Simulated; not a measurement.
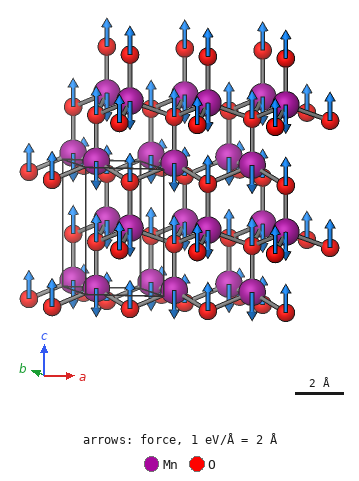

Starting geometry of a crystal of MnO (set up in P6_3mc) (coarse preliminary run) with the computed forces as blue arrows. A ball-and-stick model of the cell of the calculation, repeated 3 × 2 × 2 with one cell outlined, seen slightly off an axis.

All numbers below come from DFT PBE, scalar-relativistic, plane waves, PAW. Set-up: plane-wave cutoff 420 eV; k-point mesh 6 × 6 × 4; occupations gaussian; smearing width 0.1 eV; collinear spin; cell and atoms relaxed; force threshold 0.05 eV/Å; at most 80 steps.

Question: What follows when this structure is relaxed?

Answer: It isn't relaxed: the largest force vector, on O atoms, is 0.62 eV/Å. The atoms end up moving mostly along the starting forces (cosine between the two patterns 1.00). After 4 accepted moves (5 points after the start) the energy has fallen by 23.9 meV per atom. The largest force component goes from 0.62 to 0.0097 eV/Å. The pressure goes from 6.06 to 0.30 GPa. The SCF was repeated once at an unchanged geometry on a basis and grid sized afresh for the cell, which shifted the energy by 2.0 meV per atom at most. The largest moves relative to the cell, 0.064 Å, are those of Mn and O atoms. Largest moves by element: Mn 0.064 Å, O 0.064 Å. Cell: a = b 3.372 → 3.435 Å (+1.9 %), c 5.386 → 5.393 Å (+0.1 %). Volume +4.0 %. Some distances before and after: Mn–O 1.963 → 2.095 Å, Mn–O 2.079 → 2.073 Å. Bond angles that change, for instance: O–Mn–O 110.5° → 106.9°, Mn–O–Mn 110.5° → 106.9°, O–Mn–O 108.4° → 111.9°. The space group stays P6_3mc (No. 186). The run may lie on a higher electronic state than the lowest, so the end point isn't shown to be the ground-state structure.

Run time: a run of the PBE cell relaxation behind this (4 atoms in its input) took 12 s of wall time on 4 threads of Intel Xeon Platinum 8375C (Ice Lake), with a peak memory of 0.56 GiB. The command was `dft run input.yaml --threads 4 --pin off --max-ram 11264MiB --backend cpu --events-out ev --progress --plain --runs-dir out`. The host was shared with other jobs. The program was a development build.
